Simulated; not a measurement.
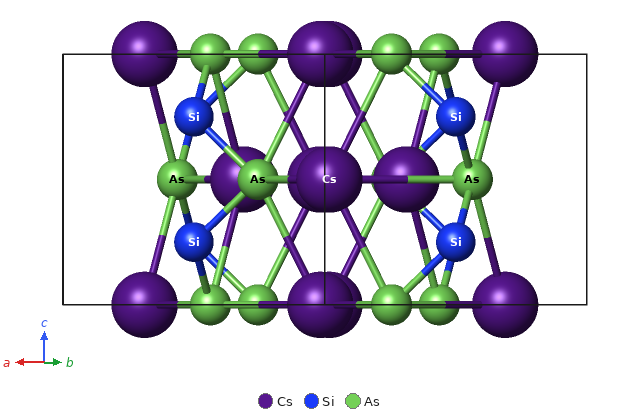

A ball-and-stick picture of a crystal structure, seen along [110]. Thin lines show the conventional unit cell, with boundary atoms drawn in all their periodic places.

Unit-cell dimensions: a = 7.62 Å, b = 14.52 Å, c = 6.46 Å, α = 90.00°, β = 90.00°, γ = 90.00°.

The composition is Cs2SiAs2.

What are the crystal system and the lattice centring?

Body-centred orthorhombic.

In how many dimensions do the bonds extend?

With all bonds counted the structure is a three-dimensional framework. Leaving out the bonds to Cs, what remains is SiAs2 chains along [001].

About the cell: it is a structure as deposited in the Crystallography Open Database, scaled to 101.9 % of the listed volume, and it is unrelaxed. A calculation with the program used it as input.

The run behind this (10 atoms in its input) took 2.6 min (wall time) on one thread (processor not recorded). The program was a development build.
